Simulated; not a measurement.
## Electronic structure of MgO in real space

The calculation's input:

```
crystal:
  lattice:
    - [3.4840796175, 0.0, 0.0]
    - [-1.7420398087, 3.1204931674, 0.0]
    - [0.0, 0.0, 4.1853171403]
  atoms:
    - { symbol: Mg, position: [0.6645678189, 0.3291356379, 0.75] }
    - { symbol: Mg, position: [0.3354321811, 0.6708643621, 0.25] }
    - { symbol: O, position: [0.6640155868, 0.3280311737, 0.25] }
    - { symbol: O, position: [0.3359844132, 0.6719688263, 0.75] }
kpoints:
  mp_grid: { grid: [12, 12, 6] }
  band_path:
    path:
      - [0.0, 0.0, 0.0]
      - [0.5, 0.0, 0.0]
      - [0.3333333333, 0.3333333333, 0.0]
      - [0.0, 0.0, 0.5]
      - [0.5, 0.0, 0.5]
      - [0.3333333333, 0.3333333333, 0.5]
    npoints: 1
hamiltonian:
  xc: r2scan
scf:
  occupations: { method: fixed }
  n_extra_bands: 5
output:
  forces: true
  stress: true
  eigenvalues: true
  write_density: true
  write_potential: true
  elf: true
  volumetric_format: npy
```

Launched as:

```sh
dft run input.yaml --threads 4 --pin off --max-ram 4608MiB --backend cpu --events-out ev --progress --plain --runs-dir out
```

Below, planes, directions and counts refer to the conventional cell (a = 3.48 Å, b = 6.24 Å, c = 4.19 Å, α = 90.00°, β = 90.00°, γ = 90.00°).

Space group Cmcm; a cell that goes back to a database of computed crystals (as listed there, or changed since), not necessarily the ambient phase; started from the database structure prototype, which need not be the ambient phase; changed on purpose from its base cell (uniaxial y strain +3.4%); computed pressure about −4 GPa in this cell.

All numbers below come from an electronic-structure code, DFT, r2SCAN, plane waves, PAW.

Core electrons are frozen (PAW), and the valence fields are smoothed inside the atomic spheres.

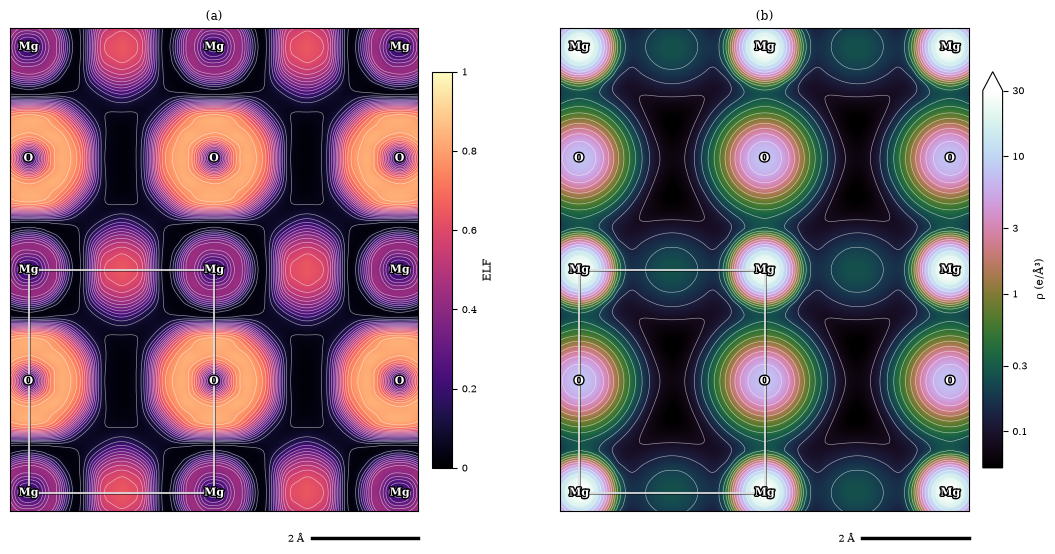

Figure 1. (a) electron localisation function; (b) valence pseudo-density on the (010) plane of the conventional cell.

> What does the map show?

The plane passes through Mg and O nuclei.
Mg–O (2.09 Å): ρ at the midpoint is about 0.35 e/Å³; the ELF peaks at about 0.85 in the valence shell of O, 0.7 Å from its nucleus, and is about 0.35 at the midpoint: an ionic contact with no shared pair.
Between the atoms the lowest density in this plane is 0.05 e/Å³.

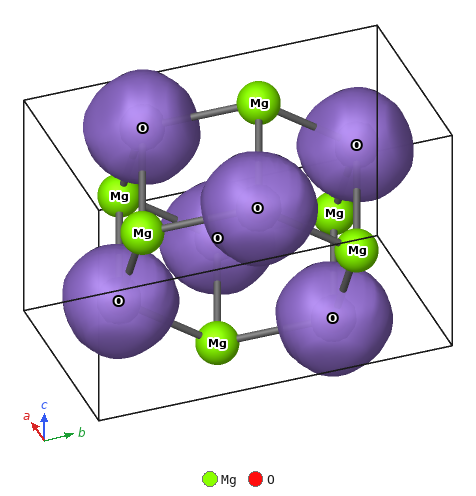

Figure 2. Isosurface of the electron localisation function at 0.7 (purple), seen at an oblique angle. Only the valence region is drawn (cores and ρ < 0.01 e/Å³ removed). Sticks mark near contacts.

> Where are the electrons localised?

At this value the surface marks out four regions wrapped around O (the valence shell of each), counted in one cell of 8 atoms. Regions shared between cells count once.


Mg–O (2.04 Å): the ELF peaks at about 0.85 in the valence shell of O, 0.6 Å from its nucleus, and is about 0.35 at the midpoint; an ionic contact with no shared pair.

> Does the calculation give a band gap?

It is gapped, with a Kohn–Sham gap of 3.9 eV on the k-point mesh (the band edges may lie off the mesh, which would make the gap smaller).

Time and hardware: the r2SCAN single point behind this (4 atoms in its input) took 6.2 s of wall time on 4 threads of Arm Neoverse V1, with a peak memory of 0.54 GiB. The host was shared, and the program was a development build.
